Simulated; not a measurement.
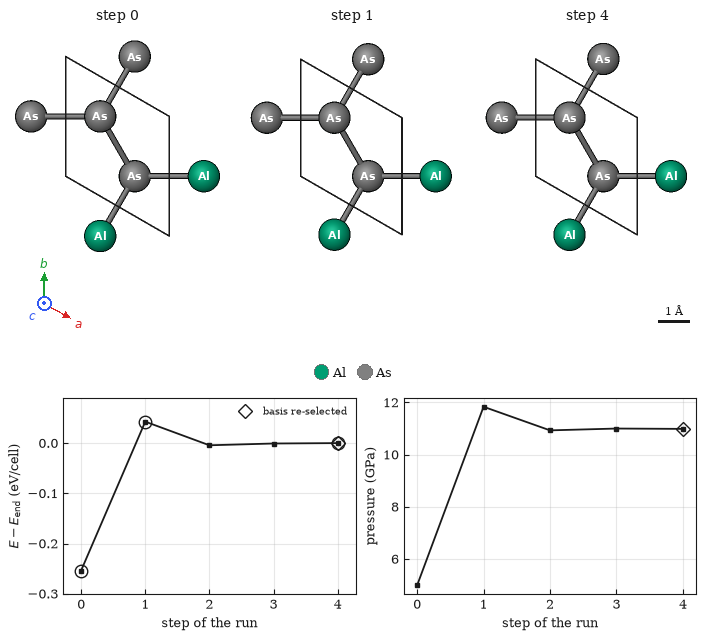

Frames of a relaxation of a crystal of AlAs (set up in P6_3mc), marked on the history of the run. The picture is a ball-and-stick view of the cell of the calculation, seen along the c axis.

Case: relaxed at 11 GPa.

All numbers below come from DFT PBE, scalar-relativistic, plane waves, PAW. (plane-wave cutoff 420 eV; k-point mesh 12 × 12 × 4; occupations fixed; target pressure 11 GPa; no spin polarisation; cell and atoms relaxed; force threshold 0.001 eV/Å; at most 60 steps)

> What happens along the run?

The energy rises by 0.254 eV per cell of the calculation in 3 accepted moves (4 points after the start). With the target pressure of 11 GPa, the enthalpy E + pV changes by −0.102 eV per cell of the calculation. The largest force component goes from 0.00013 to under 0.0001 eV/Å. Pressure: 4.99 GPa at the start and 10.99 GPa at the end. The SCF was repeated once at an unchanged geometry on a basis and grid sized afresh for the cell, which shifted the energy by 0.8 meV per cell of the calculation at most. No atom moves by more than 0.005 Å relative to the cell. The drawn cell changes as follows: a = b 3.954 → 3.874 Å (−2.0 %), c 6.505 → 6.380 Å (−1.9 %); the volume changes by −5.9 %. Among the contacts that change: Al–As 2.434 → 2.385 Å. The space group stays P6_3mc (No. 186). The run took 53 s on 1 thread of Arm Neoverse V1 (shared host), peak memory 0.37 GiB. From step 0 to 1: volume −6.6 %, energy +0.296 eV per cell of the calculation. From step 1 to 4: volume +0.7 %, energy −42.7 meV per cell of the calculation.

| step | E − E(0), meV/atom | largest force component, eV/Å | pressure, GPa | volume, Å³/atom | note |
| --- | --- | --- | --- | --- | --- |
| 0 | 0.00 | 0.0001 | 4.99 | 22.022 |  |
| 1 | 74.12 | 0.0012 | 11.83 | 20.573 |  |
| 2 | 62.35 | 0.0000 | 10.93 | 20.739 |  |
| 3 | 63.24 | 0.0000 | 11.00 | 20.726 |  |
| 4 | 63.43 | 0.0000 | 10.99 | 20.726 | same geometry, new basis |
